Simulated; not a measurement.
**Run report: Ba2In18Ir3, nudged elastic band (part 1 of 4)**

System: Ba2In18Ir3 (defect cell, 23 atoms in the cell).
Method: DFT with PBE, PAW plane waves, no spin polarisation.

The structure derives from an entry of the Crystallography Open Database. Figures and captions count atoms from 1; the log counts them from 0 in places.

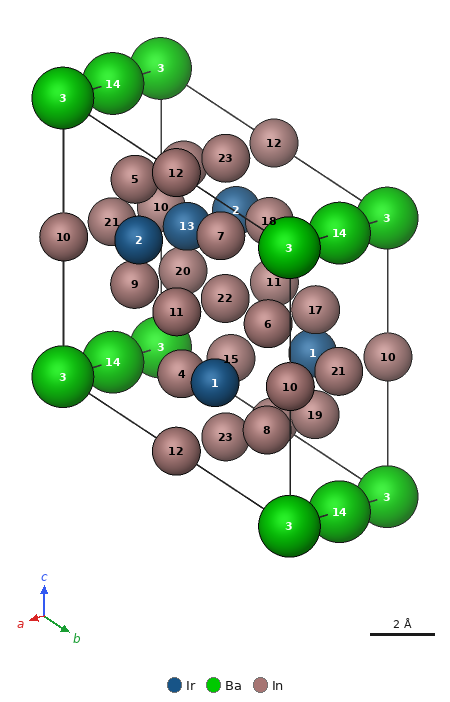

The structure as given in the input (spheres-only view of the reduced cell, seen slightly off an axis; atoms are numbered from 1 in the order of the input).

Input
```yaml
crystal:
  lattice:
    - [4.446871, 7.702205, 0.0]
    - [-4.446871, 7.702205, 0.0]
    - [0.0, 0.0, 8.576754]
  atoms:
    - { symbol: Ir, position: [0.66891496, 0.66302619, 0.00037846] }
    - { symbol: Ir, position: [0.33052314, 0.33282602, 0.00331063] }
    - { symbol: Ba, position: [-0.00402263, 0.00290497, 0.0033694] }
    - { symbol: In, position: [0.4152754, 0.79313542, 0.2462231] }
    - { symbol: In, position: [0.20937645, 0.20588877, 0.24764252] }
    - { symbol: In, position: [0.79336836, 0.41139782, 0.25487136] }
    - { symbol: In, position: [0.58633301, 0.2063902, 0.25080869] }
    - { symbol: In, position: [0.79249912, 0.79251646, 0.24672421] }
    - { symbol: In, position: [0.20584916, 0.58526331, 0.2514141] }
    - { symbol: In, position: [0.00111462, 0.49826977, 1.303e-05] }
    - { symbol: In, position: [0.49954184, 0.49953568, 0.00137676] }
    - { symbol: In, position: [0.4987287, 4.438e-05, -0.00089273] }
    - { symbol: Ir, position: [0.33201119, 0.33527296, 0.49583383] }
    - { symbol: Ba, position: [0.00367283, -0.00092696, 0.49784313] }
    - { symbol: In, position: [0.4148644, 0.7924784, 0.75272367] }
    - { symbol: In, position: [0.20683462, 0.20947224, 0.75119841] }
    - { symbol: In, position: [0.79097576, 0.41474897, 0.7470205] }
    - { symbol: In, position: [0.58697852, 0.20759701, 0.74685993] }
    - { symbol: In, position: [0.78907841, 0.79208074, 0.74622112] }
    - { symbol: In, position: [0.20500216, 0.58964603, 0.74856314] }
    - { symbol: In, position: [-0.00175029, 0.49870485, 0.50284809] }
    - { symbol: In, position: [0.49925399, 0.50464481, 0.49809927] }
    - { symbol: In, position: [0.49952542, 0.00176645, 0.50322712] }
kpoints:
  mp_grid: { grid: [2, 2, 2] }
magnetization:
  spin_polarized: false
scf:
  occupations: { method: cold, width: 0.15 }
hamiltonian:
  pseudopotentials: { kind: paw }
  xc: pbe
basis:
  ecutwfc: 420
neb:
  images: 5
  relax_end_points: true
  climbing: true
  f_tol: 0.05
  max_iterations: 40
  order_check: false
  final_atoms:
    - { symbol: Ir, position: [0.66904652, 0.67152552, 0.49820876] }
    - { symbol: Ir, position: [0.33052314, 0.33282602, 0.00331063] }
    - { symbol: Ba, position: [-0.00402263, 0.00290497, 0.0033694] }
    - { symbol: In, position: [0.4152754, 0.79313542, 0.2462231] }
    - { symbol: In, position: [0.20937645, 0.20588877, 0.24764252] }
    - { symbol: In, position: [0.79336836, 0.41139782, 0.25487136] }
    - { symbol: In, position: [0.58633301, 0.2063902, 0.25080869] }
    - { symbol: In, position: [0.79249912, 0.79251646, 0.24672421] }
    - { symbol: In, position: [0.20584916, 0.58526331, 0.2514141] }
    - { symbol: In, position: [0.00111462, 0.49826977, 1.303e-05] }
    - { symbol: In, position: [0.49954184, 0.49953568, 0.00137676] }
    - { symbol: In, position: [0.4987287, 4.438e-05, -0.00089273] }
    - { symbol: Ir, position: [0.33201119, 0.33527296, 0.49583383] }
    - { symbol: Ba, position: [0.00367283, -0.00092696, 0.49784313] }
    - { symbol: In, position: [0.4148644, 0.7924784, 0.75272367] }
    - { symbol: In, position: [0.20683462, 0.20947224, 0.75119841] }
    - { symbol: In, position: [0.79097576, 0.41474897, 0.7470205] }
    - { symbol: In, position: [0.58697852, 0.20759701, 0.74685993] }
    - { symbol: In, position: [0.78907841, 0.79208074, 0.74622112] }
    - { symbol: In, position: [0.20500216, 0.58964603, 0.74856314] }
    - { symbol: In, position: [-0.00175029, 0.49870485, 0.50284809] }
    - { symbol: In, position: [0.49925399, 0.50464481, 0.49809927] }
    - { symbol: In, position: [0.49952542, 0.00176645, 0.50322712] }
```

Command:
```bash
dft run input.yaml --threads 4 --pin off --max-ram 8192MiB --backend cpu --events-out ev --progress --plain --runs-dir out
```

What the program printed
```
Warning: neb: disabling space-group detection — the band's intermediate images generally break the endpoint symmetry, so no spatial operation reduces the k-mesh or symmetrises the density, except that a semilocal band can use its path's symmetry ahead of convergence; time reversal is kept, so that k and −k are solved as one point where they differ and the mesh holds both, and exact exchange and, on two spinor components, a DFT+U term hold to it where the run has them: on two components no moment then forms, and a state that bears one, which a typed moment (crystal.atoms[].spin; refused beside efield: under a hybrid functional) reaches, can lie lower, under hf by electronvolts; crystal.symmetry.detect: false (a key that needs symmetry detection or time reversal refuses this as the deck is read) with time_reversal: false beside it drops time reversal too
Engine: dft, x86_64-unknown-linux-gnu
Pseudopotentials: kind: paw
Pseudopotential: Ir, paw, valence charge 17, recommended cutoff 420 eV (normal), Ir.paw
Pseudopotential: Ba, paw, valence charge 10, recommended cutoff 420 eV (normal), Ba.paw
Pseudopotential: In, paw, valence charge 13, recommended cutoff 420 eV (normal), In.paw
Functional definition: PBE
  parameter kappa = 0.804
  parameter beta = 0.06672455060314922
  exchange = pbe_x(kappa = kappa, mu = beta*pi^2/3)
  correlation = pbe_c(beta = beta)
parallel-image band execution: 2 concurrent image workers
NEB image 0
Crystal: 23 atoms, lattice volume = 587.520 Å³
Basis set: ecut = 420 eV, 11531 PW (Γ), exchange–correlation on 120×120×120 points (8 copies of the dense FFT grid, shifted against one another)
Bands: 183, of which v1, the nominal top of the filled ones, is band 153 counted from 1 (152 counted from 0)
Symmetry: 1 space group operations
k-points: 8
Non-local potential: Ir, projectors of the file, l = 0: 3, l = 1: 2, l = 2: 2, l = 3: 1
Non-local potential: Ba, projectors of the file, l = 0: 3, l = 1: 2, l = 2: 2, l = 3: 2
Non-local potential: In, projectors of the file, l = 0: 2, l = 1: 2, l = 2: 2, l = 3: 2
PAW form: soft (Blöchl's): semilocal exchange-correlation on the pseudo side does not see the compensation charge
PAW one-centre angular grid: Ir, 590 points (default); XC on 64 Gauss nodes
PAW one-centre angular grid: Ba, 194 points (default); XC on 64 Gauss nodes
PAW one-centre angular grid: In, 590 points (default); XC on 64 Gauss nodes
Initial density: superposition of atomic densities (neutral atoms: chi_scale 0, normalization atom), corrected by the library's trained network
Initial wavefunctions: pseudopotential atomic-orbital guess
Functional: x = pbe(κ = 0.804, μ = 0.2195149727645171), c = pbe(β = 0.06672455060314922)
SCF iter   1: F=—  HF=-148470.619018 eV  |F-HF|=—  |Δ(HF+E_count)|=         —  Δρ=3.50e-3  dr2=2.71e-1  ethr=1.77e-3  ⟨swp⟩=10.1  Hψ=6370  notcnv=0
preconditioner: auto → Kerker (q_TF=auto, 2.446 Å⁻¹)  [metal: Δε(μ)=0.016 eV  Ē_g=13.639 eV  σ=0.150 eV  W_gap=0.07  n_scr=144 (ndim 8)  ℏωp=25.5 eV  f_vac=0.000  D(μ)=15.51/eV (n_scr^D=94)]
SCF iter   2: F=—  HF=-148470.600379 eV  |F-HF|=—  |Δ(HF+E_count)|=   1.86e-2  S|Δr|=    0.00e0  Δρ=2.28e-3  dr2=1.51e-1  ethr=8.89e-5  ⟨swp⟩=1.9  Hψ=1706  notcnv=0
SCF iter   3: F=—  HF=-148470.574474 eV  |F-HF|=—  |Δ(HF+E_count)|=   2.59e-2  S|Δr|=    0.00e0  Δρ=5.77e-4  dr2=6.54e-3  ethr=4.95e-5  ⟨swp⟩=2.0  Hψ=1824  notcnv=0
SCF iter   4: F=—  HF=-148470.573515 eV  |F-HF|=—  |Δ(HF+E_count)|=   9.59e-4  S|Δr|=    0.00e0  Δρ=2.17e-4  dr2=1.43e-3  ethr=2.15e-6  ⟨swp⟩=2.0  Hψ=2266  notcnv=0
SCF iter   5: F=—  HF=-148470.573325 eV  |F-HF|=—  |Δ(HF+E_count)|=   1.90e-4  S|Δr|=    0.00e0  Δρ=8.79e-5  dr2=2.52e-4  ethr=4.68e-7  ⟨swp⟩=2.0  Hψ=2282  notcnv=0
SCF iter   6: F=—  HF=-148470.573305 eV  |F-HF|=—  |Δ(HF+E_count)|=   2.06e-5  S|Δr|=    0.00e0  Δρ=2.90e-5  dr2=1.48e-5  ethr=8.27e-8  ⟨swp⟩=2.0  Hψ=2203  notcnv=0
SCF iter   7: F=—  HF=-148470.573503 eV  |F-HF|=—  |Δ(HF+E_count)|=   1.98e-4  S|Δr|=    0.00e0  Δρ=9.98e-6  dr2=1.12e-6  ethr=4.87e-9  ⟨swp⟩=2.0  Hψ=2155  notcnv=0  defer=17
SCF iter   8: F=—  HF=-148470.573503 eV  |F-HF|=—  |Δ(HF+E_count)|=   7.66e-8  S|Δr|=    0.00e0  Δρ=3.26e-6  dr2=1.73e-7  ethr=3.67e-10  ⟨swp⟩=2.4  Hψ=2500  notcnv=0  defer=17
SCF iter   9: F=-148470.573503 eV  HF=-148470.573503 eV  |F-HF|=2.01e-8  |Δ(HF+E_count)|=   4.74e-9  S|Δr|=    0.00e0  Δρ=1.06e-6  dr2=2.79e-8  ethr=3.28e-11  ⟨swp⟩=4.0  Hψ=5167  notcnv=0
SCF 1 converged in 9 iterations: F = -148470.573503 eV  dr2 = 2.79e-8
  greatest PAW one-centre occupation: 1.000 electrons in one spin orbital (limit 2), on the Ir atom at site 1 (counted from 0), in its partial waves of l = 0
NSCF: frozen V_eff on 8 k-points
NEB image 6
SCF iter   1: F=—  HF=-148470.520717 eV  |F-HF|=—  |Δ(HF+E_count)|=         —  Δρ=3.52e-3  dr2=2.79e-1  ethr=1.77e-3  ⟨swp⟩=10.0  Hψ=6353  notcnv=0
preconditioner: auto → Kerker (q_TF=auto, 2.446 Å⁻¹)  [metal: Δε(μ)=0.040 eV  Ē_g=13.642 eV  σ=0.150 eV  W_gap=0.19  n_scr=144 (ndim 8)  ℏωp=25.5 eV  f_vac=0.000  D(μ)=14.66/eV (n_scr^D=82)]
SCF iter   2: F=—  HF=-148470.501389 eV  |F-HF|=—  |Δ(HF+E_count)|=   1.93e-2  S|Δr|=    0.00e0  Δρ=2.31e-3  dr2=1.56e-1  ethr=9.14e-5  ⟨swp⟩=1.9  Hψ=1707  notcnv=0
SCF iter   3: F=—  HF=-148470.474499 eV  |F-HF|=—  |Δ(HF+E_count)|=   2.69e-2  S|Δr|=    0.00e0  Δρ=5.84e-4  dr2=6.87e-3  ethr=5.13e-5  ⟨swp⟩=2.0  Hψ=1931  notcnv=0
SCF iter   4: F=—  HF=-148470.473512 eV  |F-HF|=—  |Δ(HF+E_count)|=   9.87e-4  S|Δr|=    0.00e0  Δρ=2.19e-4  dr2=1.43e-3  ethr=2.25e-6  ⟨swp⟩=2.0  Hψ=2136  notcnv=0
SCF iter   5: F=—  HF=-148470.473343 eV  |F-HF|=—  |Δ(HF+E_count)|=   1.70e-4  S|Δr|=    0.00e0  Δρ=8.90e-5  dr2=2.54e-4  ethr=4.69e-7  ⟨swp⟩=2.0  Hψ=2516  notcnv=0
SCF iter   6: F=—  HF=-148470.473325 eV  |F-HF|=—  |Δ(HF+E_count)|=   1.77e-5  S|Δr|=    0.00e0  Δρ=2.88e-5  dr2=1.49e-5  ethr=8.34e-8  ⟨swp⟩=2.0  Hψ=2418  notcnv=0
SCF iter   7: F=—  HF=-148470.473512 eV  |F-HF|=—  |Δ(HF+E_count)|=   1.87e-4  S|Δr|=    0.00e0  Δρ=9.83e-6  dr2=1.05e-6  ethr=4.88e-9  ⟨swp⟩=2.0  Hψ=1940  notcnv=0  defer=15
SCF iter   8: F=—  HF=-148470.473512 eV  |F-HF|=—  |Δ(HF+E_count)|=   4.84e-8  S|Δr|=    0.00e0  Δρ=3.28e-6  dr2=1.69e-7  ethr=3.44e-10  ⟨swp⟩=2.0  Hψ=2464  notcnv=0  defer=15
SCF iter   9: F=-148470.473512 eV  HF=-148470.473512 eV  |F-HF|=1.95e-8  |Δ(HF+E_count)|=   2.68e-9  S|Δr|=    0.00e0  Δρ=1.08e-6  dr2=2.79e-8  ethr=3.28e-11  ⟨swp⟩=4.0  Hψ=5167  notcnv=0
SCF 2 converged in 9 iterations: F = -148470.473512 eV  dr2 = 2.79e-8
[... from here on the iterations of each SCF are left out, up to the last one ...]
NSCF: frozen V_eff on 8 k-points
NEB end point (image 0): max|allowed force component| = 1.419e0 eV/Å (the criterion of neb.relax_end_points is 1.000e-2)
NEB end point (image 6): max|allowed force component| = 1.779e0 eV/Å (the criterion of neb.relax_end_points is 1.000e-2)
NEB image 0, for its relaxation
Initial density: handed on by an earlier stage of this run
Initial wavefunctions: those handed on with the density
preconditioner: auto → Kerker (q_TF=auto, 2.446 Å⁻¹)  [metal: Δε(μ)=0.019 eV  Ē_g=13.660 eV  σ=0.150 eV  W_gap=0.09  n_scr=144 (ndim 8)  ℏωp=25.5 eV  f_vac=0.000  D(μ)=17.77/eV (n_scr^D=132)]
SCF 3 converged in 2 iterations: F = -148470.573503 eV  dr2 = 1.62e-8
NEB image 0, for its relaxation
preconditioner: auto → Kerker (q_TF=auto, 2.446 Å⁻¹)  [metal: Δε(μ)=0.004 eV  Ē_g=13.632 eV  σ=0.150 eV  W_gap=0.02  n_scr=144 (ndim 8)  ℏωp=25.5 eV  f_vac=0.000  D(μ)=20.46/eV (n_scr^D=150)]
SCF 4 converged in 8 iterations: F = -148471.001364 eV  dr2 = 4.10e-8
NEB image 0, for its relaxation
preconditioner: auto → Kerker (q_TF=auto, 2.446 Å⁻¹)  [metal: Δε(μ)=0.027 eV  Ē_g=13.635 eV  σ=0.150 eV  W_gap=0.13  n_scr=144 (ndim 8)  ℏωp=25.5 eV  f_vac=0.000  D(μ)=19.09/eV (n_scr^D=144)]
SCF 5 converged in 8 iterations: F = -148471.064613 eV  dr2 = 1.39e-8
NEB image 0, for its relaxation
preconditioner: auto → Kerker (q_TF=auto, 2.446 Å⁻¹)  [metal: Δε(μ)=0.039 eV  Ē_g=13.635 eV  σ=0.150 eV  W_gap=0.18  n_scr=144 (ndim 8)  ℏωp=25.5 eV  f_vac=0.000  D(μ)=18.84/eV (n_scr^D=144)]
SCF 6 converged in 6 iterations: F = -148471.068270 eV  dr2 = 4.05e-8
NEB image 0
preconditioner: auto → Kerker (q_TF=auto, 2.446 Å⁻¹)  [metal: Δε(μ)=0.038 eV  Ē_g=13.634 eV  σ=0.150 eV  W_gap=0.18  n_scr=144 (ndim 8)  ℏωp=25.5 eV  f_vac=0.000  D(μ)=18.89/eV (n_scr^D=144)]
SCF 7 converged in 2 iterations: F = -148471.068270 eV  dr2 = 2.46e-8
NSCF: frozen V_eff on 8 k-points
NEB end point (image 0): relaxed in 24 SCF iterations, 0.494767 eV lower, largest move of an atom 0.252 Å; not tested for a saddle point
NEB image 6, for its relaxation
preconditioner: auto → Kerker (q_TF=auto, 2.446 Å⁻¹)  [metal: Δε(μ)=0.012 eV  Ē_g=13.663 eV  σ=0.150 eV  W_gap=0.05  n_scr=144 (ndim 8)  ℏωp=25.5 eV  f_vac=0.000  D(μ)=17.02/eV (n_scr^D=132)]
SCF 8 converged in 2 iterations: F = -148470.473512 eV  dr2 = 1.62e-8
NEB image 6, for its relaxation
preconditioner: auto → Kerker (q_TF=auto, 2.446 Å⁻¹)  [metal: Δε(μ)=0.005 eV  Ē_g=13.635 eV  σ=0.150 eV  W_gap=0.03  n_scr=144 (ndim 8)  ℏωp=25.5 eV  f_vac=0.000  D(μ)=20.34/eV (n_scr^D=150)]
SCF 9 converged in 8 iterations: F = -148470.983654 eV  dr2 = 4.71e-8
NEB image 6, for its relaxation
preconditioner: auto → Kerker (q_TF=auto, 2.446 Å⁻¹)  [metal: Δε(μ)=0.005 eV  Ē_g=13.630 eV  σ=0.150 eV  W_gap=0.02  n_scr=144 (ndim 8)  ℏωp=25.5 eV  f_vac=0.000  D(μ)=18.39/eV (n_scr^D=144)]
SCF 10 converged in 8 iterations: F = -148471.049015 eV  dr2 = 1.12e-8
NEB image 6, for its relaxation
preconditioner: auto → Kerker (q_TF=auto, 2.446 Å⁻¹)  [metal: Δε(μ)=0.046 eV  Ē_g=13.639 eV  σ=0.150 eV  W_gap=0.21  n_scr=144 (ndim 8)  ℏωp=25.5 eV  f_vac=0.000  D(μ)=19.10/eV (n_scr^D=144)]
SCF 11 converged in 7 iterations: F = -148471.067421 eV  dr2 = 7.28e-8
NEB image 6, for its relaxation
preconditioner: auto → Kerker (q_TF=auto, 2.446 Å⁻¹)  [metal: Δε(μ)=0.036 eV  Ē_g=13.633 eV  σ=0.150 eV  W_gap=0.17  n_scr=144 (ndim 8)  ℏωp=25.5 eV  f_vac=0.000  D(μ)=18.80/eV (n_scr^D=144)]
SCF 12 converged in 6 iterations: F = -148471.068267 eV  dr2 = 2.85e-8
NEB image 6
preconditioner: auto → Kerker (q_TF=auto, 2.446 Å⁻¹)  [metal: Δε(μ)=0.037 eV  Ē_g=13.634 eV  σ=0.150 eV  W_gap=0.17  n_scr=144 (ndim 8)  ℏωp=25.5 eV  f_vac=0.000  D(μ)=18.83/eV (n_scr^D=144)]
SCF 13 converged in 2 iterations: F = -148471.068267 eV  dr2 = 1.69e-8
NSCF: frozen V_eff on 8 k-points
NEB end point (image 6): relaxed in 31 SCF iterations, 0.594754 eV lower, largest move of an atom 0.256 Å; not tested for a saddle point
NEB image 1
preconditioner: auto → Kerker (q_TF=auto, 2.446 Å⁻¹)  [metal: Δε(μ)=0.044 eV  Ē_g=13.624 eV  σ=0.150 eV  W_gap=0.17  n_scr=144 (ndim 8)  ℏωp=25.5 eV  f_vac=0.000  D(μ)=16.76/eV (n_scr^D=108)]
SCF 14 converged in 9 iterations: F = -148469.464439 eV  dr2 = 7.17e-9
NEB image 2
preconditioner: auto → Kerker (q_TF=auto, 2.446 Å⁻¹)  [metal: Δε(μ)=0.108 eV  Ē_g=13.677 eV  σ=0.150 eV  W_gap=0.38  n_scr=144 (ndim 8)  ℏωp=25.5 eV  f_vac=0.000  D(μ)=13.96/eV (n_scr^D=82)]
SCF 15 converged in 9 iterations: F = -148462.431058 eV  dr2 = 1.38e-8
NEB image 3
preconditioner: auto → Kerker (q_TF=auto, 2.446 Å⁻¹)  [metal: Δε(μ)=0.097 eV  Ē_g=13.731 eV  σ=0.150 eV  W_gap=0.43  n_scr=144 (ndim 8)  ℏωp=25.5 eV  f_vac=0.000  D(μ)=10.97/eV (n_scr^D=70)]
SCF 16 converged in 9 iterations: F = -148455.968718 eV  dr2 = 4.59e-8
NEB image 4
preconditioner: auto → Kerker (q_TF=auto, 2.446 Å⁻¹)  [metal: Δε(μ)=0.108 eV  Ē_g=13.677 eV  σ=0.150 eV  W_gap=0.38  n_scr=144 (ndim 8)  ℏωp=25.5 eV  f_vac=0.000  D(μ)=13.98/eV (n_scr^D=82)]
SCF 17 converged in 9 iterations: F = -148462.421053 eV  dr2 = 1.41e-8
NEB image 5
preconditioner: auto → Kerker (q_TF=auto, 2.446 Å⁻¹)  [metal: Δε(μ)=0.045 eV  Ē_g=13.624 eV  σ=0.150 eV  W_gap=0.18  n_scr=144 (ndim 8)  ℏωp=25.5 eV  f_vac=0.000  D(μ)=16.72/eV (n_scr^D=108)]
SCF 18 converged in 9 iterations: F = -148469.460846 eV  dr2 = 7.28e-9
NEB iter   1: max|band force component| = 2.178e1 eV/Å  barrier→ = 15.0996 eV  barrier← = 15.0995 eV  Δτ_max = 0.1996 Å  (67 SCF iters)
NEB image 1
preconditioner: auto → Kerker (q_TF=auto, 2.446 Å⁻¹)  [metal: Δε(μ)=0.003 eV  Ē_g=13.588 eV  σ=0.150 eV  W_gap=0.01  n_scr=144 (ndim 8)  ℏωp=25.5 eV  f_vac=0.000  D(μ)=17.62/eV (n_scr^D=132)]
SCF 19 converged in 8 iterations: F = -148470.360958 eV  dr2 = 8.47e-8
NEB image 2
preconditioner: auto → Kerker (q_TF=auto, 2.446 Å⁻¹)  [metal: Δε(μ)=0.103 eV  Ē_g=13.598 eV  σ=0.150 eV  W_gap=0.35  n_scr=144 (ndim 8)  ℏωp=25.5 eV  f_vac=0.000  D(μ)=12.02/eV (n_scr^D=70)]
SCF 20 converged in 9 iterations: F = -148467.418319 eV  dr2 = 2.85e-8
NEB image 3
preconditioner: auto → Kerker (q_TF=auto, 2.446 Å⁻¹)  [metal: Δε(μ)=0.114 eV  Ē_g=13.623 eV  σ=0.150 eV  W_gap=0.39  n_scr=144 (ndim 8)  ℏωp=25.5 eV  f_vac=0.000  D(μ)=7.79/eV (n_scr^D=28)]
SCF 21 converged in 9 iterations: F = -148464.941645 eV  dr2 = 2.75e-8
NEB image 4
preconditioner: auto → Kerker (q_TF=auto, 2.446 Å⁻¹)  [metal: Δε(μ)=0.103 eV  Ē_g=13.598 eV  σ=0.150 eV  W_gap=0.35  n_scr=144 (ndim 8)  ℏωp=25.5 eV  f_vac=0.000  D(μ)=12.03/eV (n_scr^D=70)]
SCF 22 converged in 9 iterations: F = -148467.420530 eV  dr2 = 2.83e-8
NEB image 5
preconditioner: auto → Kerker (q_TF=auto, 2.446 Å⁻¹)  [metal: Δε(μ)=0.005 eV  Ē_g=13.588 eV  σ=0.150 eV  W_gap=0.02  n_scr=144 (ndim 8)  ℏωp=25.5 eV  f_vac=0.000  D(μ)=17.65/eV (n_scr^D=132)]
SCF 23 converged in 8 iterations: F = -148470.360915 eV  dr2 = 8.44e-8
NEB iter   2: max|band force component| = 9.268e0 eV/Å  barrier→ = 6.1266 eV  barrier← = 6.1266 eV  Δτ_max = 0.1498 Å  (43 SCF iters)
[... from here on the SCF iterations and repeated set-up lines of each step are left out, up to the last step ...]
NEB image 1
SCF 24 converged in 8 iterations: F = -148470.478692 eV  dr2 = 1.14e-8
NEB image 2
SCF 25 converged in 8 iterations: F = -148468.988782 eV  dr2 = 3.64e-8
NEB image 3
SCF 26 converged in 8 iterations: F = -148467.946277 eV  dr2 = 4.67e-8
NEB image 4
SCF 27 converged in 8 iterations: F = -148468.990613 eV  dr2 = 3.69e-8
NEB image 5
SCF 28 converged in 8 iterations: F = -148470.479476 eV  dr2 = 1.15e-8
NEB iter   3: max|band force component| = 4.368e0 eV/Å  barrier→ = 3.1220 eV  barrier← = 3.1220 eV  Δτ_max = 0.1334 Å  (40 SCF iters)
NEB image 1
SCF 29 converged in 8 iterations: F = -148470.487631 eV  dr2 = 9.01e-9
NEB image 2
SCF 30 converged in 8 iterations: F = -148469.551445 eV  dr2 = 3.10e-8
NEB image 3
SCF 31 converged in 8 iterations: F = -148469.153165 eV  dr2 = 6.68e-8
NEB image 4
SCF 32 converged in 8 iterations: F = -148469.552362 eV  dr2 = 3.09e-8
NEB image 5
SCF 33 converged in 8 iterations: F = -148470.488405 eV  dr2 = 8.99e-9
NEB iter   4: max|band force component| = 1.775e0 eV/Å  barrier→ = 1.9151 eV  barrier← = 1.9151 eV  Δτ_max = 0.0955 Å  (40 SCF iters)
NEB image 1
SCF 34 converged in 7 iterations: F = -148470.471616 eV  dr2 = 3.19e-8
NEB image 2
SCF 35 converged in 7 iterations: F = -148469.661557 eV  dr2 = 4.80e-8
NEB image 3
SCF 36 converged in 8 iterations: F = -148469.470090 eV  dr2 = 1.38e-8
NEB image 4
SCF 37 converged in 7 iterations: F = -148469.661609 eV  dr2 = 4.85e-8
NEB image 5
SCF 38 converged in 7 iterations: F = -148470.472160 eV  dr2 = 3.20e-8
NEB iter   5: max|band force component| = 6.052e-1 eV/Å  barrier→ = 1.5982 eV  barrier← = 1.5982 eV  Δτ_max = 0.0775 Å  (36 SCF iters)
NEB image 1
SCF 39 converged in 7 iterations: F = -148470.453782 eV  dr2 = 5.37e-8
NEB image 2
SCF 40 converged in 8 iterations: F = -148469.654118 eV  dr2 = 1.89e-8
NEB image 3
SCF 41 converged in 8 iterations: F = -148469.520261 eV  dr2 = 2.75e-8
NEB image 4
SCF 42 converged in 8 iterations: F = -148469.653786 eV  dr2 = 1.90e-8
```

Time and hardware: a run of the calculation behind this (23 atoms in its input) took 24 min of wall time on 4 threads of Intel Xeon Platinum 8259CL (Skylake/Cascade Lake), with a peak memory of 4.6 GiB. The host was shared with other jobs. The program was a development build.
